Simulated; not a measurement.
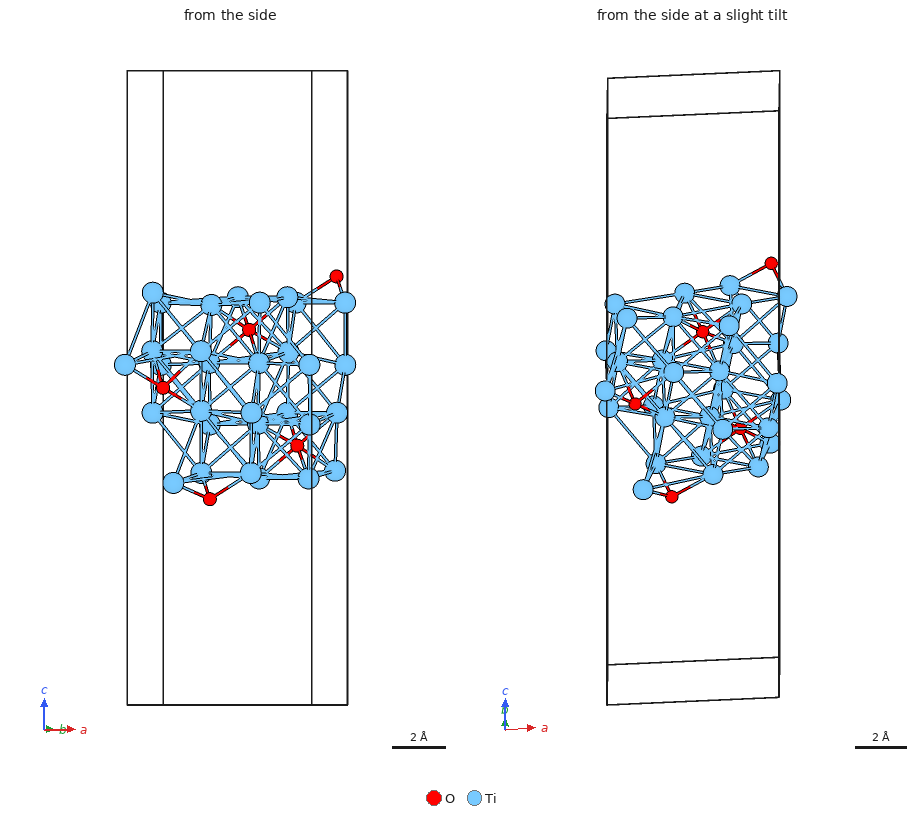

A ball-and-stick picture of a periodic slab, seen from the side and from the side at a slight tilt. The surface normal points up in side views; the box is the simulation cell.

The cell holds 24 Ti, 5 O. The slab was cut from bulk Ti6O (P-31m).

What is exposed at the top and at the bottom?

The top face ends in O, the bottom face in O. The two faces are alike.

How thick is it?

About 8 Å from the lowest to the highest atom, with about 16 Å of vacuum to the next image.

Which crystal face is exposed?

(1 1 1).

The structure was taken from a structure based on an entry of the Crystallography Open Database, from which, or from its relaxed cell, a slab was cut. The atoms were relaxed in a fixed cell with DFT PBE, scalar-relativistic, plane waves, PAW.

Timing: the PBE relaxation behind this (29 atoms in its input) took 6.1 min on 4 threads of Intel Xeon 6975P-C (Granite Rapids), with a peak memory of 4.5 GiB. The host was shared with other jobs. The program was a development build.
